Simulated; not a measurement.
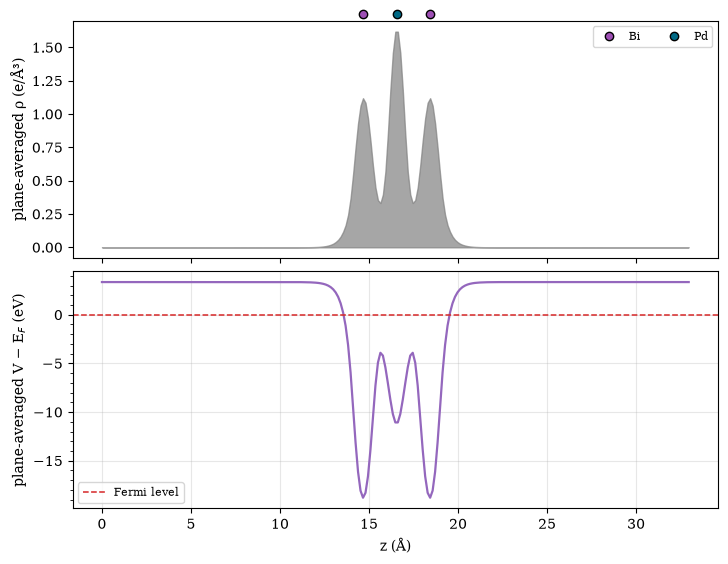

Bi₂Pd (slab). Plane average of the electrostatic potential energy of an electron and of the valence charge density (pseudo) across the slab. Circles mark the heights of the atoms.

The calculation used DFT PBE+D3(BJ), spin-orbit coupling, plane waves, PAW.

The density is the valence pseudo-density of a PAW calculation; it isn't the true density close to the nuclei.

```
CELL_PARAMETERS angstrom
3.25408 0.00000 0.00000
0.00000 3.25408 0.00000
0.00000 0.00000 33.09160
ATOMIC_POSITIONS crystal
Bi 0.00000 0.00000 0.44332
Pd 0.50000 0.50000 0.50000
Bi 0.00000 0.00000 0.55668
```

**How far below the vacuum level is the Fermi level?**

The potential is flat in the vacuum, 3.36 eV above the Fermi level; this is the work function, the same on both faces.

**How thick is the slab, and how wide the vacuum?**

The outermost nuclei are 3.8 Å apart, in 3 atomic planes; the empty part of the cell is 29.3 Å wide.

The PBE+D3(BJ) single point with spin-orbit coupling behind this (3 atoms in its input) took 2.4 min on 4 threads of Arm Neoverse V1, with a peak memory of 2.5 GiB. The host was shared, so the time is rough. The program was a development build.
